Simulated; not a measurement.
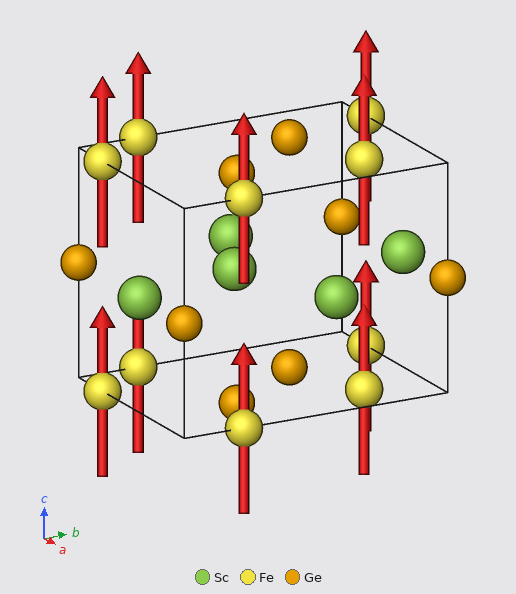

Shown here is a spheres-only view of the crystal, taken slightly off an axis. Thin lines show the simulation cell, with boundary atoms drawn in all their periodic places. Arrows are the site magnetic moments above 0.25 μB; longer means larger, and red and blue are up and down (without spin-orbit coupling the axis itself is arbitrary).

This is the state reached for ScFeGe. Run with an electronic-structure code, DFT PBE, scalar-relativistic, plane waves, PAW and these settings: E_cut = 420 eV, k-grid 6×6×10, Gaussian smearing of 0.1 eV, collinear spins.

What order do the moments form, and how large are they?

Ferromagnetic (within this cell). Site moments: 3 Fe +2.0 μB. The net spin moment of the whole cell is 5.5 μB, including what lies between the atoms and on sites without an arrow.

The structure comes from a structure listed in the Materials Project. It is drawn as it came out of a relaxation with the program, DFT PBE, scalar-relativistic, plane waves, PAW.

The PBE cell relaxation behind this (9 atoms in its input) took 4.8 min (wall time) on one thread of AMD EPYC 9R45 (Zen 5), with a peak memory of 1 GiB. The host was shared, and the program was a development build.
